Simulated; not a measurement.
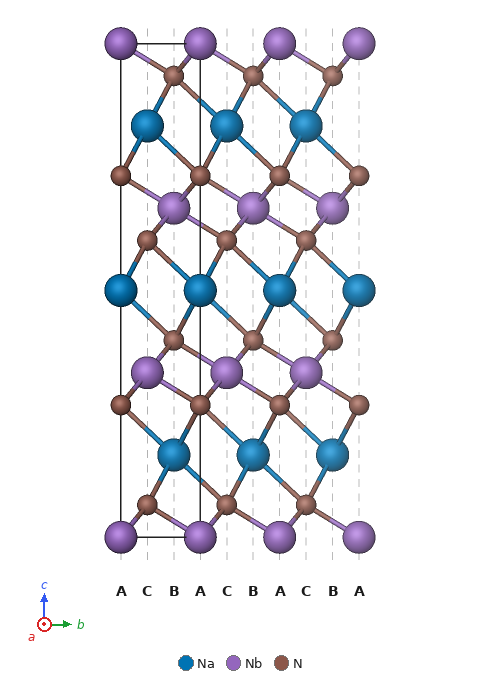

The picture looks along a close-packed row of the hexagonal mesh; c points upwards. The dashed lines mark the three columns A (0, 0), B (1/3, 2/3) and C (2/3, 1/3). The sequence starts with the first layer at or above the cell's origin.

System NaNbN₂ (space group R-3m, No. 166); source of the atomic positions: the input geometry of an electronic-structure calculation (not necessarily at equilibrium).

Q: Read off the stacking sequence over one period.

A: Nb(A) – N(C) – Na(B) – N(A) – Nb(C) – N(B) – Na(A) – N(C) – Nb(B) – N(A) – Na(C) – N(B) (twelve layers in 16.93 Å).

Q: How are the N layers alone stacked?

A: N layers alone: CABCAB, the cubic type.

Q: Which positions between or in the N layers do the other atoms fill?

A: Na: three octahedral sites; Nb: three octahedral sites (per hexagonal cell).

Q: What short polytype symbol fits?

A: Polytype symbol O3, Delmas's symbol (site of Na and number of slabs in the repeat).

Time and hardware: the PBE single point behind this (16 atoms in its input) took 2.7 s of wall time on 4 threads (processor not recorded). The command was `dft run input.yaml --threads 4 --pin off --max-ram 5120MiB --backend cpu --events-out ev --progress --plain --runs-dir out`. The program was a development build.
